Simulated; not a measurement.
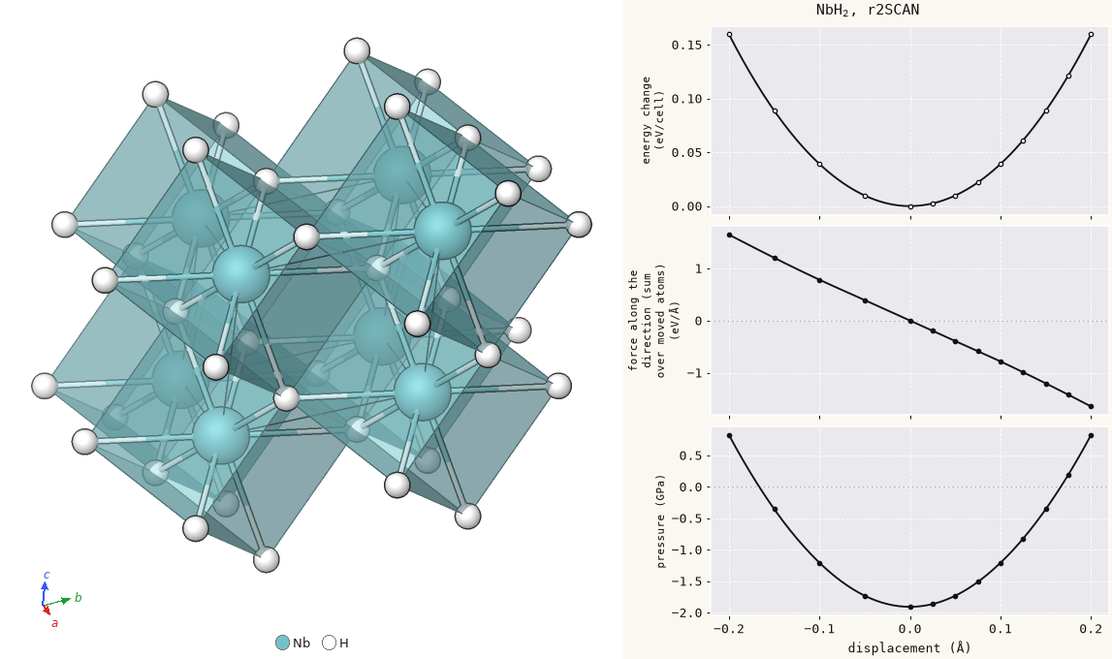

The figure shows the energy change, force along the direction (sum over moved atoms) and pressure against displacement for NbH₂, space group Fm-3m (No. 225). The cell is drawn beside the plot.

Structure:
```
CELL_PARAMETERS angstrom
0.00000 2.28150 2.28150
2.28150 0.00000 2.28150
2.28150 2.28150 0.00000
ATOMIC_POSITIONS crystal
Nb 0.00000 0.00000 0.00000
H 0.25000 0.25000 0.25000
H 0.75000 0.75000 0.75000
```

Computed with an electronic-structure code: all atoms of one element of a crystal moved along a line, all else fixed, by plane-wave density functional theory with PAW datasets, free energies less that of the undisturbed cell, pressure positive in compression; scalar-relativistic. Level: r2SCAN, no spin polarisation.

wave cutoff 500 eV; k mesh 18×18×18; occupations Gaussian; smearing width 0.15 eV; k shift (0, 0, 0) (mesh steps); start as given; moved element H; direction (0, 0, −1) (Cartesian unit vector).

The points at displacement −0.15, −0.05, 0.1 and 0.2 follow from computed ones by symmetry.

> Does the undistorted structure sit at the bottom of the curve?

Yes: the energy rises on both sides of the starting structure, which is therefore a minimum along this path.

> Read off the course of the force along the direction (sum over moved atoms).

It falls from 1.64 eV/Å at displacement −0.200 Å to −1.64 eV/Å at 0.200 Å, and changes sign near 0.000 Å.

Keep in mind: reference crystal is not relaxed.

Timing: 9 of the runs behind this (r2SCAN single point; inputs of 3 atoms) took 6.4 to 26 s of wall time each (median 23 s), on one thread of Arm Neoverse V2 or virtual AMD Turin (Zen 5). Launch command: `dft run input.yaml --threads 1 --pin off --max-ram 2560MiB --backend cpu --events-out ev --progress --plain --runs-dir out`. The hosts were shared, so the times are rough. The program was a development build.
